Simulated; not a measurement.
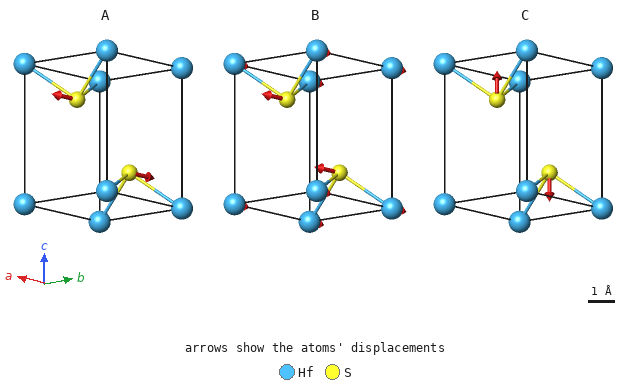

Modes of crystalline HfS2 relaxed at −1 GPa, space group P-3m1 (No. 164), at the zone centre (one member of each degenerate set). The red arrows are the displacements of the atoms (eigenvector over the root of the mass), of arbitrary overall length and sign. Style: ball-and-stick. Shown: the cell of the calculation, from a free direction.

Computed with DFT PBE+D3(BJ), scalar-relativistic, plane waves, PAW.

Frequencies are those without the non-analytic (LO–TO) term.

Q: Give the symmetry species and the selection rules of each.

A: A is E_g, Raman-active by symmetry (254 cm⁻¹). B is E_u, infrared-active by symmetry (147 cm⁻¹). C is A₁g, Raman-active by symmetry (324 cm⁻¹). The crystal has a centre of inversion, so no mode is both.

Time and hardware: the PBE+D3(BJ) phonon run behind this took 14 min (wall time) on one thread of AMD EPYC 7R43 (Zen 3), with a peak memory of 1.6 GiB. The host was shared, and the program was a development build.
